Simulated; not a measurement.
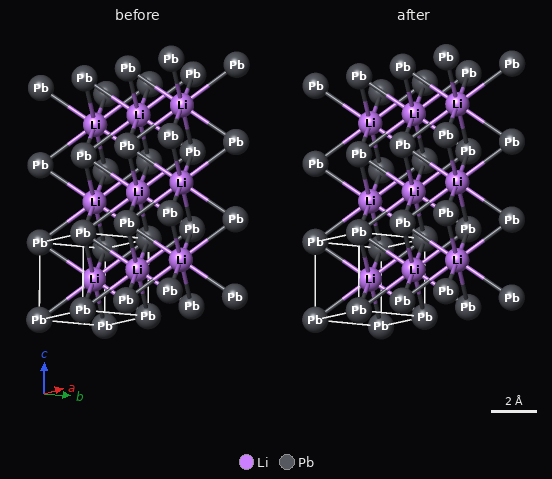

The structure of a crystal of LiPb (set up in R-3m) before (left) and after (right) a relaxation, at one scale.

A ball-and-stick model of the cell of the calculation, repeated 3 × 1 × 3 with one cell outlined, seen from a free direction.

These are results of DFT PBE, scalar-relativistic, plane waves, PAW, not measurements. (plane-wave cutoff 420 eV; k-point mesh 12 × 12 × 12; occupations gaussian; smearing width 0.1 eV; no spin polarisation; cell and atoms relaxed; force threshold 0.005 eV/Å; at most 80 steps)

Question: What changed between the two?

Answer: After 3 accepted moves (4 points after the start) the energy has fallen by 2.1 meV per atom. All forces vanish by symmetry, so only the cell relaxes. Pressure: 0.97 GPa at the start and 0.00 GPa at the end. At 1 point the geometry stayed and the basis and grid were re-selected for the new cell (energy shift of 0.1 meV per atom at most each time). The atoms keep their places relative to the cell (all moves are under 0.005 Å). The drawn cell changes as follows: a = b = c 3.542 → 3.575 Å (+0.9 %), α 89.5° → 90.0°, β 89.5° → 90.0°, γ 89.5° → 90.0°; the volume changes by +2.9 %. Some distances before and after: Li–Pb 3.058 → 3.096 Å. The space group (tolerance 0.01 Å) goes from R-3m (No. 166) to Pm-3m (No. 221). The run took roughly 25 core-seconds on a shared host.
